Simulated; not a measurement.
System: Hf7VO16 (cell with a defect).

```
V Hf O
1.0
    -4.21728    0.00000   -5.19497
     5.09568    5.17706   -0.00192
     5.09568   -5.17706   -0.00192
V Hf O
1 7 16
Direct
  0.30310 0.99487 0.55343
  0.29070 0.51274 0.05572
  0.21302 0.43545 0.48762
  0.20493 0.94615 0.98368
  0.70400 0.48201 0.93912
  0.71516 0.99046 0.44845
  0.78849 0.05330 0.01480
  0.79108 0.55864 0.51236
  0.02721 0.10098 0.36773
  0.02292 0.60653 0.86543
  0.47001 0.13001 0.87909
  0.47696 0.63800 0.39206
  0.97606 0.39144 0.13831
  0.97585 0.89180 0.64006
  0.52394 0.36685 0.60417
  0.51929 0.87072 0.11233
  0.64313 0.02397 0.69158
  0.65180 0.52291 0.19405
  0.84363 0.80356 0.97110
  0.85363 0.30895 0.47628
  0.34841 0.48058 0.80503
  0.34475 0.98401 0.31677
  0.16475 0.71104 0.53100
  0.14718 0.19503 0.01982
```

Spin-polarised.

These are results of DFT PBEsol, scalar-relativistic, plane waves, PAW, not measurements.

### What will maps of the valence pseudo-density, electron localisation function and spin density show?

V–O (1.82 Å): ρ is about 1 e/Å³ halfway; the ELF peaks at about 0.80 in the valence shell of O, 0.6 Å from its nucleus, and is about 0.25 at the midpoint (no shared electron pair shows on this line).
Hf–O (2.03 Å): ρ at the midpoint is about 0.9 e/Å³; the ELF peaks at about 0.85 in the valence shell of O, 0.6 Å from its nucleus, and drops to about 0.20 between the two atoms (no shared electron pair shows on this line).
V–O (1.86 Å): ρ is about 0.9 e/Å³ halfway; the ELF peaks at about 0.80 in the valence shell of O, 0.6 Å from its nucleus, and is about 0.25 at the midpoint; no localised pair shows between them.
The largest spin moments sit on V: +0.7 μB in one cell of 24 atoms: a single local moment. The cell of the calculation (24 atoms) carries 1.0 μB of net spin moment.

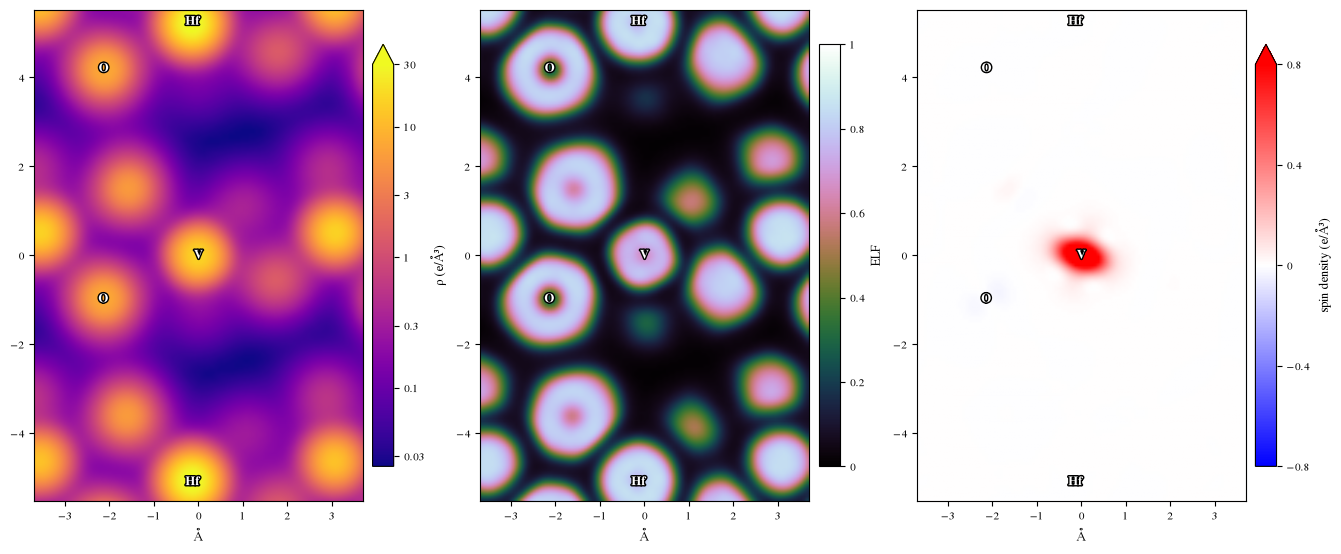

Computed valence pseudo-density, electron localisation function and spin density on the (011) plane of the calculation cell, in this order. Atoms just off the plane (Hf, 0.4 Å away and O, 0.3 Å away) can leave unmarked features too.

The density is the valence pseudo-density of a PAW calculation; it isn't the true density close to the nuclei.

Run time: the PBEsol relaxation behind this (24 atoms in its input) took 99 s on 8 threads of Arm Neoverse V1, with a peak memory of 2 GiB. Launch command: `dft run input.yaml --threads 8 --pin off --max-ram 16384MiB --backend cpu --events-out ev --progress --plain --runs-dir out`. The host was shared with other jobs. The program was a development build.
